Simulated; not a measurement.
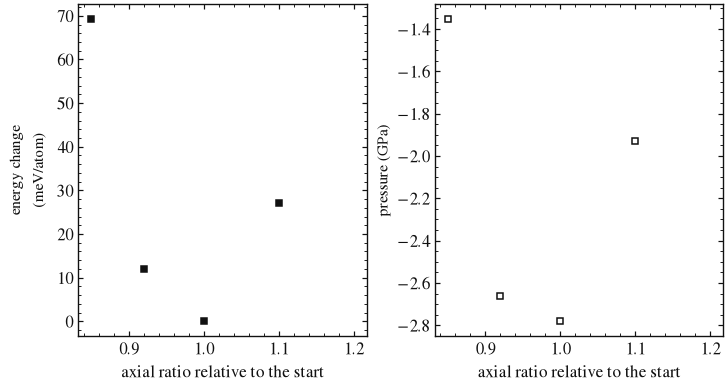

The plot gives the computed energy change and pressure against relative axial ratio for InSb, space group I-4m2 (No. 119).

The given structure:
```
CELL_PARAMETERS angstrom
-2.94474 2.94474 1.63638
2.94474 -2.94474 1.63638
2.94474 2.94474 -1.63638
ATOMIC_POSITIONS crystal
In 0.25000 0.75000 0.50000
Sb 0.00000 0.00000 0.00000
```

How it was computed, with an electronic-structure code: deformation of a crystal at fixed volume, lengths along the axis scaled against those across it, fractional coordinates fixed, by plane-wave density functional theory with PAW datasets, free energies less that of the undisturbed cell, pressure positive in compression; scalar-relativistic. Level: PBEsol, no spin polarisation.

- wave cutoff: 420 eV
- k mesh: 18×18×18
- occupations: Gaussian
- smearing width: 0.15 eV
- k shift: (0, 0, 0) (mesh steps)
- start: as given
- path: tetragonal
- axis direction: (0, 0, 1) (Cartesian unit vector)

The point at relative axial ratio 1.20 is left out of the plot. What does the calculation give there?

```json
{"axial ratio relative to the start": "1.20", "energy change (meV/atom)": "71.56", "pressure (GPa)": "-0.519"}
```

Keep in mind: reference crystal is not relaxed; the atomic fractions, and in a volume scan the shape, are frozen while scaling, which makes layered, chain and framework solids too stiff.

Run times: 5 of the runs behind this (PBEsol single point; inputs of 2 atoms) took 71 s to 1.8 min of wall time each (median 75 s), on one thread of AMD EPYC (Zen 3). Launch command: `dft run input.yaml --threads 1 --pin off --max-ram 2560MiB --backend cpu --events-out ev --progress --plain --runs-dir out`. The hosts were shared, so the times are rough. The program was a development build.
